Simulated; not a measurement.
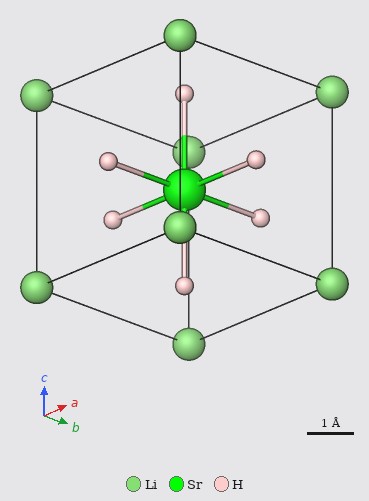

Lattice vibrations of crystalline SrLiH3, space group Pm-3m (No. 221), at the zone centre. The picture is a ball-and-stick view of the cell of the calculation, seen from a free direction.

Theory: DFT PBEsol, scalar-relativistic, plane waves, PAW. Settings: plane-wave cutoff 420 eV; k-point mesh 6 × 6 × 6; occupations gaussian; smearing width 0.05 eV; no spin polarisation.

Frequencies are those without the non-analytic (LO–TO) term.

List the optical modes.

The calculation's cell holds 5 atoms, so there are 12 optical modes, in 4 levels. The optical modes span T₂u + 3T₁u. Two levels are unstable (imaginary frequency).

| level | symmetry | frequency (cm⁻¹) | activity |
| --- | --- | --- | --- |
| 1 | T₂u | 421i | silent |
| 2 | T₁u | 419i | infrared-active |
| 3 | T₁u | 241 | infrared-active |
| 4 | T₁u | 1287 | infrared-active |

The modes drawn as arrows (one member of each degenerate set):

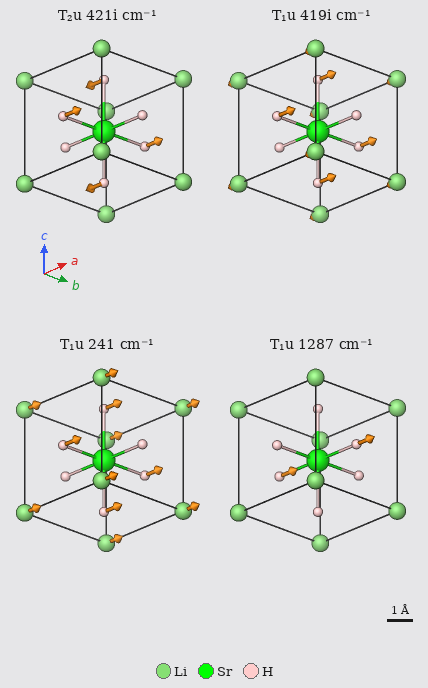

Cost: the PBEsol phonon run behind this took 5.8 s of wall time on 2 threads of Intel Xeon 6975P-C (Granite Rapids), with a peak memory of 0.56 GiB. The host was shared with other jobs. The program was a development build.
